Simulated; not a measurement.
YAs. A set of calculations on one system.

Space group Fm-3m.

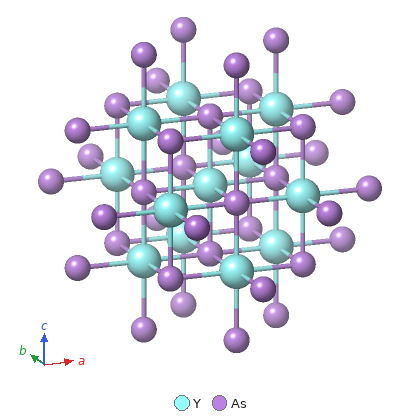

The conventional cell.

Input

```
crystal:
  lattice:
    - [0.0, 2.905, 2.905]
    - [2.905, 0.0, 2.905]
    - [2.905, 2.905, 0.0]
  atoms:
    - { symbol: "Y", position: [0.5, 0.5, 0.5] }
    - { symbol: As, position: [0.0, 0.0, 0.0] }
basis:
  ecutwfc: 420
  fft_grid_basis: typed
kpoints:
  mp_grid: { grid: [10, 10, 10] }
hamiltonian:
  xc: pbe
scf:
  occupations: { method: gaussian, width: 0.05 }
output:
  forces: true
  stress: true
  eigenvalues: true
  bader: true
  write_density: true
  volumetric_format: npy
  elf: true
```

Run with:

```sh
dft run input.yaml --threads 1 --pin off --max-ram 2560MiB --backend cpu --events-out ev --progress --plain --runs-dir out
```

The picture shows the conventional cell (a = 5.81 Å, b = 5.81 Å, c = 5.81 Å, α = 90.00°, β = 90.00°, γ = 90.00°).

All numbers below come from an electronic-structure code, DFT PBE, scalar-relativistic, plane waves, PAW.

Core electrons are frozen (PAW), so the maps are meaningful between the atoms, not at the nuclei.

## 1. Bonding charge

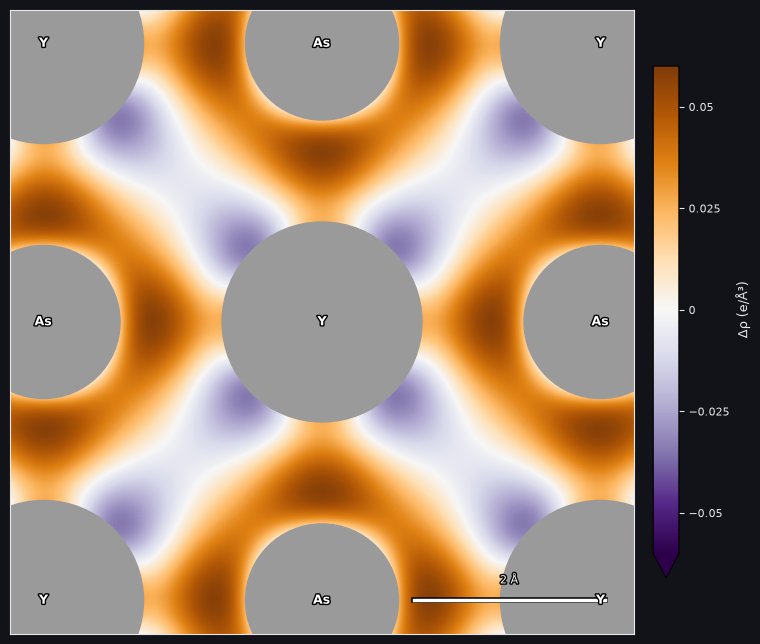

*Deformation density (self-consistent density less superposed neutral spherical atoms): a map on the (010) plane of the conventional cell, with grey discs over the atomic cores. Cores are masked to 1.0 Å (Y) and 0.8 Å (As).*

Q: Describe the bonding charge.

A: As–Y (2.90 Å): Δρ is +0.04 e/Å³ at the midpoint. Over the whole cell, outside the masked cores, the largest gain, 0.06 e/Å³, lies 1.1 Å from an arsenic nucleus, and the largest loss lies at the edge of the masked core of Y. The rearranged charge, half the integral of |Δρ|, is about 0.24 e an atom. Bader charges: Y +1.72 and As −1.72 e.

## 2. One group of states

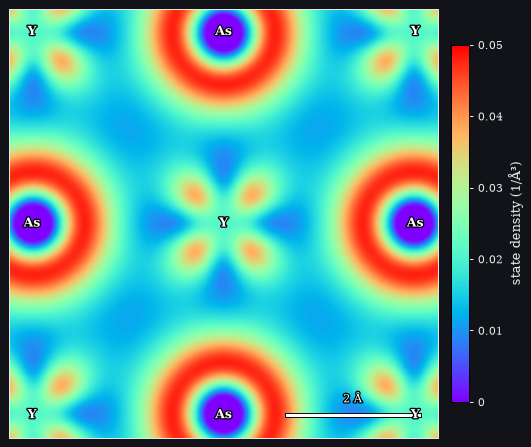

Density of the Kohn–Sham states from −0.25 to +0.25 eV about the Fermi level (the states at the Fermi level), scaled to one electron a cell: a map on the (100) plane of the conventional cell.

Q: Which atoms and orbitals make up these states?

A: Löwdin projections on the PAW files' atomic orbitals give Y 4d (50 %) and As 4p (50 %).
In space (atomic cells sized by Bader volumes) the density divides as As about 70 % and Y about 30 %. The two measures disagree here: the projection uses a minimal set of atomic orbitals, while the spatial cells share out diffuse density by volume.

## 3. Change of volume

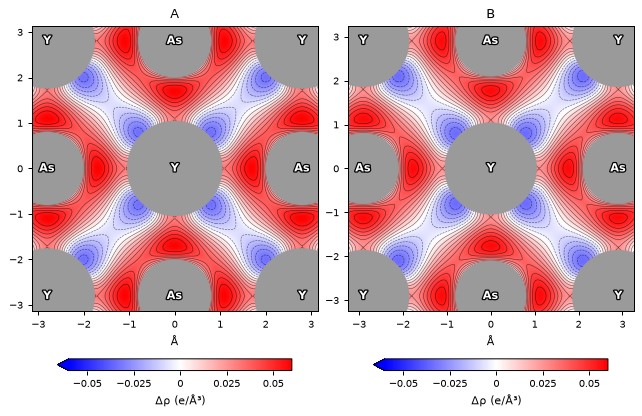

YAs: deformation density on the (100) plane of the conventional cell at two volumes, with the same fractional coordinates and one colour scale. Grey discs cover the cores. Panel A has 90 % of the volume of panel B.

Q: How do bonds, bonding charge and pressure respond to this change of volume?

A: From B to A, As–Y goes from 2.90 to 2.80 Å, and Δρ at its midpoint from +0.04 to +0.05 e/Å³. The pressure is 1 GPa in B and 11 GPa in A. Bader charges in B: Y +1.72 and As −1.72 e; in A: Y +1.65 and As −1.65 e. The rearranged charge is 0.24 e an atom in B and 0.23 e in A.

## 4. Moving an atom

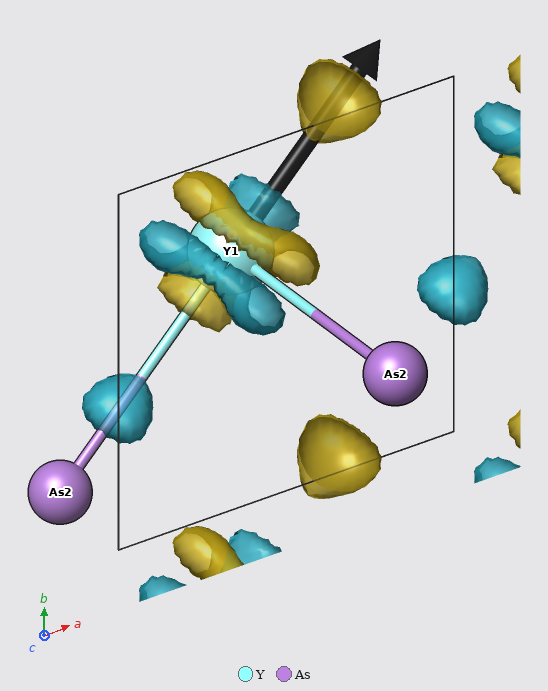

*Y1 was moved by 0.05 Å along [1 1 −1] in the axes of the cell drawn (arrow, not to scale). Change of the density less the rigid motion of the neutral atom's own density: yellow surfaces at +0.004 and cyan ones at −0.004 e/Å³, in the cell of the calculation (origin moved) seen along the c axis.*

Q: Describe the electronic response.

A: About 0.03 e is rearranged in the cell. Outside the cores the largest gain, 0.006 e/Å³, lies 1.1 Å from an arsenic nucleus, and the largest loss lies there too, on other sides.

Q: How much does the computed force on the atom change?

A: The force on it changes by 0.24 eV/Å along the move, against it: a stiffness of about 4.8 eV/Å² for this sublattice shift.

## 5. Putting it together

Charge passes from Y (Pauling electronegativity 1.22) to As (2.18), the direction that the scale predicts; the Bader charges fall short of whole formal charges, as they usually do. The two pressures give a mean stiffness −ΔP/Δln V of about 96 GPa over this range, with the atoms held at their fractional positions.

Run times: 8.3 s (base cell), 1.3 s (state densities), 7.7 s (scaled cell) and 11 s (moved atom), on 1 thread of Intel(R) Xeon(R) 6975P-C (Granite Rapids), with other jobs on the host.
